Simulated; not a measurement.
Consider Se.

```
CELL_PARAMETERS angstrom
10.93226 0.00000 0.00000
-5.46613 9.46762 0.00000
0.00000 0.00000 4.33967
ATOMIC_POSITIONS crystal
Se 0.62592 0.12415 0.20464
Se 0.29258 0.45748 0.53798
Se 0.95925 0.79081 0.87131
Se 0.49823 0.37408 0.20464
Se 0.16490 0.70742 0.53798
Se 0.83156 0.04075 0.87131
Se 0.87585 0.50177 0.20464
Se 0.54252 0.83510 0.53798
Se 0.20919 0.16844 0.87131
Se 0.04075 0.20919 0.12869
Se 0.70742 0.54252 0.46202
Se 0.37408 0.87585 0.79536
Se 0.16844 0.95925 0.12869
Se 0.83510 0.29258 0.46202
Se 0.50177 0.62592 0.79536
Se 0.79081 0.83156 0.12869
Se 0.45748 0.16490 0.46202
Se 0.12415 0.49823 0.79536
```

Space group R-3; a cell that goes back to a database of computed crystals (as listed there, or changed since), not necessarily the ambient phase; started from the database structure prototype, which need not be the ambient phase; changed on purpose from its base cell (hydrostatic strain -2.8%); computed pressure about 3 GPa in this cell.

These are results of an electronic-structure code, DFT, r2SCAN, plane waves, PAW, not measurements.

Q: What can the converged valence pseudo-density and electron localisation function tell about the bonding?

A: Se–Se (2.38 Å): ρ at the midpoint is about 0.66 e/Å³; the ELF peaks at about 0.75 between the atoms.

Q: Metal or insulator at this level of theory?

A: It is gapped, with a Kohn–Sham gap of 1.4 eV at the computed k-points, an upper bound to the gap of this method.

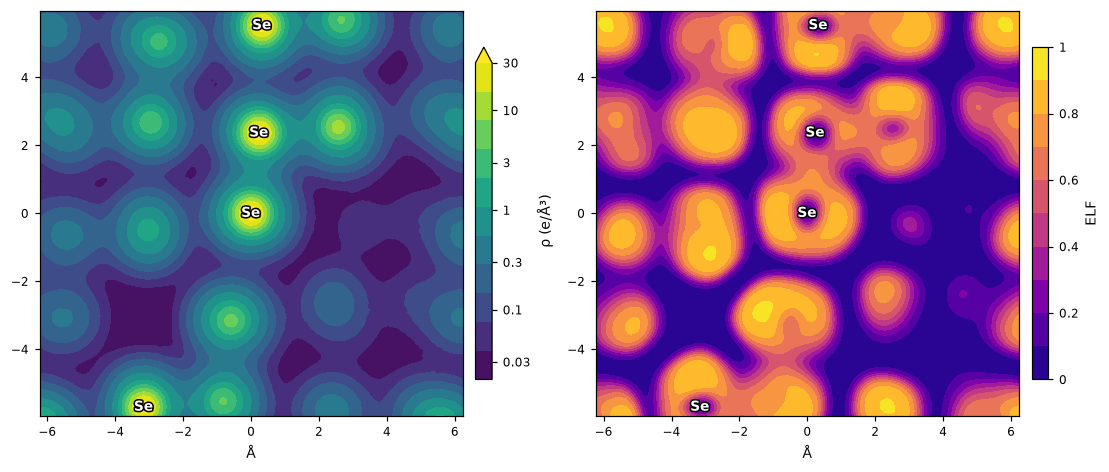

Computed valence pseudo-density and electron localisation function on the (111) plane of the conventional cell, in this order. Atoms just off the plane (Se, 0.4 Å away) can leave unmarked features too.

In a PAW calculation such maps are meaningful between the atoms, not at the nuclei.

Cost: the r2SCAN single point behind this (6 atoms in its input) needed 13 s (wall time) on 4 threads of Intel Xeon Platinum 8259CL (Skylake/Cascade Lake), with a peak memory of 1.1 GiB. Launch command: `dft run input.yaml --threads 4 --pin off --max-ram 4608MiB --backend cpu --events-out ev --progress --plain --runs-dir out`. The host was shared, so the time is rough. The program was a development build.
